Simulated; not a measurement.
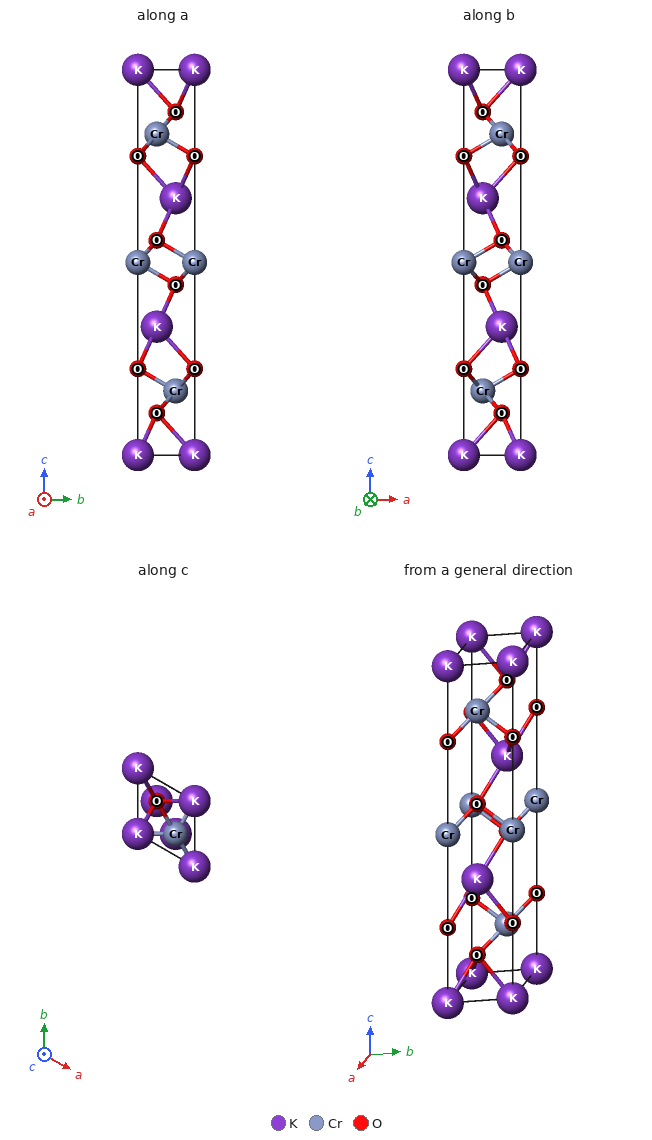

The figure gives a ball-and-stick picture of the atoms, viewed along the a axis, along the b axis, along the c axis and from a general direction. The wireframe shows the conventional unit cell.

Connected in the drawing: Cr–O up to 2.57 Å, K–O up to 3.31 Å (cut-off distances).

Q: Work out the formula from the picture.

A: KCrO₂. The cell holds 3 K, 3 Cr, 6 O, counting shared atoms by their share.

Q: Which Bravais lattice does it have?

A: Rhombohedral (trigonal R) lattice; the crystal system is trigonal.

Q: Determine the space group.

A: R-3m (No. 166), with K on 3a, Cr on 3b and O on 6c.

Q: Describe the connectivity.

A: With all bonds counted the structure is a three-dimensional framework. Leaving out the bonds to K, what remains is CrO2 layers parallel to (001).

The initial geometry was a structure as deposited in the Crystallography Open Database. Earlier steps of the study may have refined or changed the cell and positions. The program was used for an electronic-structure calculation on it.

The PBE single point behind this (4 atoms in its input) needed 41 s (wall time) on one thread of Arm Neoverse V1, with a peak memory of 0.56 GiB. Launch command: `dft run input.yaml --threads 1 --pin off --max-ram 2560MiB --backend cpu --events-out ev --progress --plain --runs-dir out`. The host was shared, and the program was a development build.
